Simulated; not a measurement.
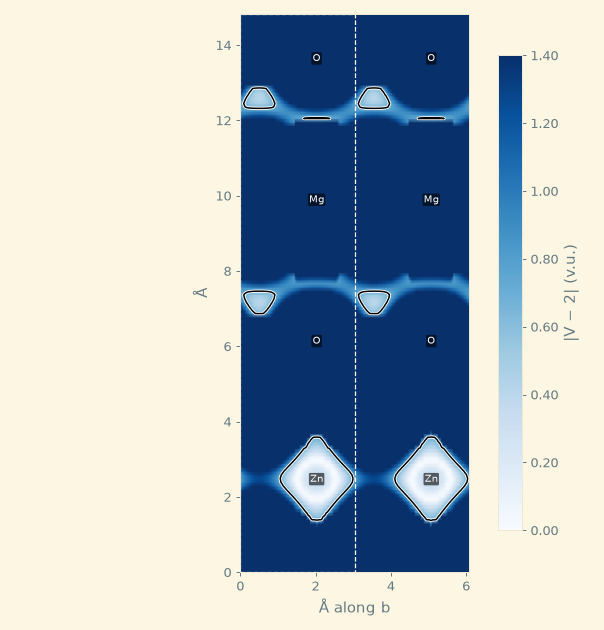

Bond-valence mismatch |V − 2| for Zn2+ in MgZnO$_{2}$ in space group R-3m on the section x = 0.333 (parallel to b and c; the dashed line is one cell); the black line is the 0.7 v.u. contour, and values above the scale's top are cut off.

At each point the valence sum V of a Zn2+ ion is computed from the anions within 5 Å (s = exp((R0 − d)/b), R0 fitted to published crystal structures with b = 0.37 Å; R0: Zn2+–O 1.689 Å). Points too close to the other cations are excluded (2.1 Å from Mg). The other Zn2+ ions are ignored. This is an empirical screen for pathways, not an energy calculation.

Source of the atomic positions: the input geometry of an electronic-structure calculation (not necessarily at equilibrium).

Space group R-3m:H (No. 166). a = 3.044 Å, b = 3.044 Å, c = 14.839 Å, α = 90.00°, β = 90.00°, γ = 120.00°
```csv
atom,site,symmetry,x,y,z
Mg,3a,-3m,0.0000,0.0000,0.0000
Zn,3b,-3m,0.3333,0.6667,0.1667
O,6c,3m,0.0000,0.0000,0.2529
```

Q: In the whole crystal, how are the regions below 0.7 v.u. connected (counting the regions that come within 0.6 Å of a Zn site)?

A: The regions form a two-dimensional network in layers parallel to (001).

Q: At which mismatch do paths open?

A: From a mismatch of about 0.60 v.u. the regions form a two-dimensional network in layers parallel to (001). No third dimension opens below 1.4 v.u. These are grid estimates, good to about 0.1 v.u.

Q: What is the valence sum at the Zn sites themselves?

A: 1.66 v.u., against the formal 2.

Timing: the PBE single point behind this (16 atoms in its input) took 1.4 s on 4 threads of Intel Xeon Platinum 8559C (Emerald Rapids), with a peak memory of 0.59 GiB. Command: `dft run input.yaml --threads 4 --pin off --max-ram 5120MiB --backend cpu --events-out ev --progress --plain --runs-dir out`. The host was shared, so the time is rough. The program was a development build.
